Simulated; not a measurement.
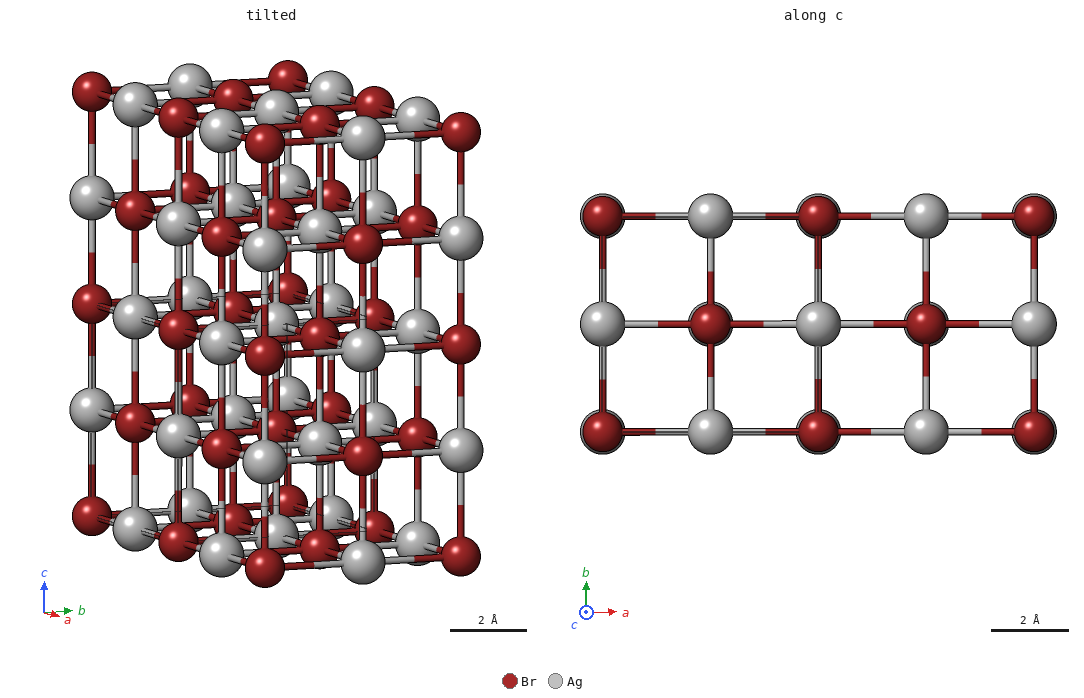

The figure gives a ball-and-stick picture of the atoms, viewed slightly off an axis and along the c axis. The drawing covers 2×1×2 cells, and the solid lines enclose one drawn cell (a repeat of the simulation cell).

Write a short crystallographic description.

It has the composition AgBr. Within 0.01 Å the space group is Fm-3m (No. 225), face-centred cubic: rock salt (NaCl type). One cell contains 4 Ag, 4 Br, 8 atoms in all. The neighbours of Br are six Ag in an octahedral arrangement at about 2.8 Å. Ag is linked to six Br in an octahedral arrangement at about 2.8 Å. The bonds build a three-dimensional framework.

It goes back to a structure listed in the Materials Project. The cell was then strained or its atoms displaced on purpose. A calculation with the program used it as input.

At this level of theory the cell isn't at rest (compressed, at 5 GPa), so its distances can differ from those at equilibrium, the more so the softer the solid.

Run time: the HSE06 single point behind this (4 atoms in its input) took 58 s of wall time on 4 threads of Arm Neoverse V2, with a peak memory of 1.9 GiB. The host was shared, and the program was a development build.
